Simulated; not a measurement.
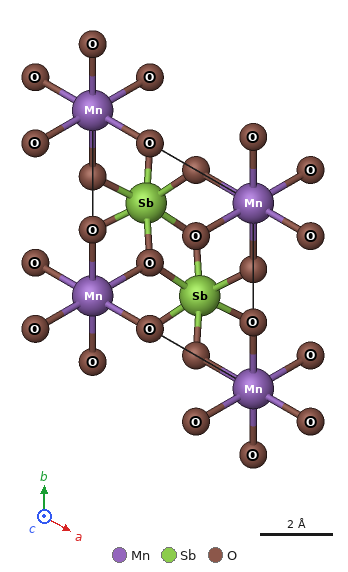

This is the input geometry for a relaxation of a crystal of MnSb₂O₆ (built on the database type) (coarse preliminary run). The picture is a ball-and-stick view of the cell of the calculation, seen along the c axis.

Case: structure reported for this formula (P-31m, No. 162).

Method: DFT PBE, scalar-relativistic, plane waves, PAW.

Input
```yaml
crystal:
  lattice:
    - [5.2064876222, 0.0, 0.0]
    - [-2.6032438111, 4.5089505453, 0.0]
    - [0.0, 0.0, 4.66276]
  atoms:
    - { symbol: Mn, position: [0.0, 0.0, 0.0], spin: 4.66 }
    - { symbol: Sb, position: [0.3333333333, 0.6666666667, 0.5] }
    - { symbol: Sb, position: [0.6666666667, 0.3333333333, 0.5] }
    - { symbol: O, position: [0.3565, 0.0, 0.2677] }
    - { symbol: O, position: [0.0, 0.3565, 0.2677] }
    - { symbol: O, position: [0.6435, 0.6435, 0.2677] }
    - { symbol: O, position: [0.0, 0.6435, 0.7323] }
    - { symbol: O, position: [0.6435, 0.0, 0.7323] }
    - { symbol: O, position: [0.3565, 0.3565, 0.7323] }
basis:
  ecutwfc: 420
kpoints:
  mp_grid: { grid: [6, 6, 4] }
hamiltonian:
  xc: pbe
scf:
  occupations: { method: gaussian, width: 0.1 }
  lower_state_search: "off"
output:
  forces: true
  stress: true
  eigenvalues: true
  populations: true
magnetization:
  spin_polarized: true
relax:
  adjacent_minimum: "off"
  f_tol: 0.04
  max_steps: 70
  cell: { stress_tol: 0.4 }
```

Launched with:
```bash
dft run input.yaml --threads 1 --pin off --max-ram 2560MiB --backend cpu --events-out ev --progress --plain --runs-dir out
```

Question: What does the optimiser find from here?

Answer: The largest moves relative to the cell, 0.006 Å, are those of O4, O5, O6, O7, O8 and O9. O8 goes along [2 0 1]. Sb and Mn stay in place. The drawn cell changes as follows: a = b 5.206 → 5.273 Å (+1.3 %), c 4.663 → 4.699 Å (+0.8 %); the volume changes by +3.4 %. Among the contacts that change: Sb2–O4 1.998 → 2.024 Å, Mn1–O4 2.237 → 2.256 Å. The space group stays P-31m (No. 162). The energy falls by 87.1 meV per cell of the calculation in 2 accepted moves (3 points after the start). Largest force component: 0.34 eV/Å at the start, 0.015 eV/Å at the end. Pressure: 6.76 GPa at the start and 0.22 GPa at the end. The SCF was repeated once at an unchanged geometry on a basis and grid sized afresh for the cell, which shifted the energy by 18.7 meV per cell of the calculation at most. Cost: 80 s on 1 thread of Arm Neoverse V1, with other jobs on the host, peak memory 0.53 GiB.

History of the run:

```csv
step,"E − E(0), meV/atom","largest force component, eV/Å","pressure, GPa","volume, Å³/atom",note
0,0.00,0.3388,6.76,12.162,
1,-7.21,0.1488,0.60,12.558,
2,-7.60,0.0150,-0.05,12.571,
3,-9.67,0.0151,0.22,12.571,"same geometry, new basis"
```

The end point in the same view:

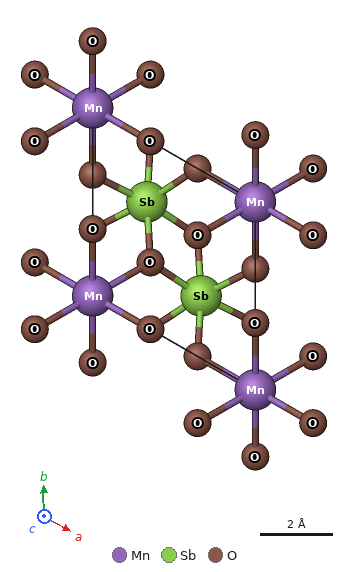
